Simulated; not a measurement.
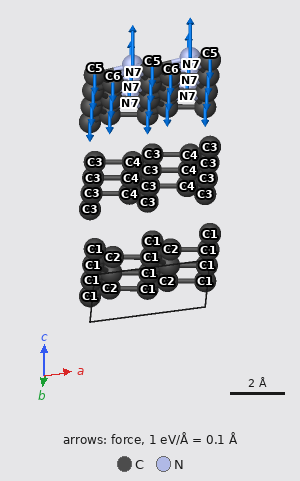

Starting geometry of a slab of composition C₆N (cut from the P6_3/mmc phase) with the computed forces as blue arrows. Style: ball-and-stick. Shown: the 2 × 3 repeat of the cell, outlined in the plane, without the vacuum, from a free direction.

Case: N put at a hollow C-C site. The slab is the (0 0 1) face of C with N on it. 2 atoms are held fixed.

These are results of DFT PBE+D3(BJ), scalar-relativistic, plane waves, PAW, not measurements. (plane-wave cutoff 420 eV; k-point mesh 12 × 12 × 1; occupations gaussian; smearing width 0.1 eV; no spin polarisation; dipole correction; atoms relaxed in a fixed cell; force threshold 0.03 eV/Å; at most 70 steps)

> What follows when this structure is relaxed?

It isn't relaxed: the largest force vector, on N7, is 15.67 eV/Å. The final displacements follow the starting forces only in part (cosine between the two patterns 0.81). The atom that moves furthest is N7 (2.91 Å along the normal (+c)). Largest moves by element: N 2.91 Å, C 0.03 Å. The cell stays as it was. Among the contacts that change: C5–N7 1.473 → 3.562 Å. Near contacts open: C5–N7 (1.47 → 3.56 Å), C6–N7 (1.47 → 3.56 Å). Over 16 accepted moves (17 points after the start) the energy falls by 12.024 eV per cell of the calculation. The largest force component goes from 16 to 0.029 eV/Å. 1 step only repeated the SCF at the same geometry.

Limits of the set-up: the cell has an odd number of electrons but was run without spin polarisation; the periodic images lie only 2.5 Å apart, so the values are limited by the cell's size.

Time and hardware: the PBE+D3(BJ) relaxation behind this (7 atoms in its input) took 4.5 min of wall time on one thread of Intel Xeon at 2.5 GHz (Skylake/Cascade Lake), with a peak memory of 0.39 GiB. Launch command: `dft run input.yaml --threads 1 --pin off --max-ram 2560MiB --backend cpu --events-out ev --progress --plain --runs-dir out`. The host was shared with other jobs. The program was a development build.
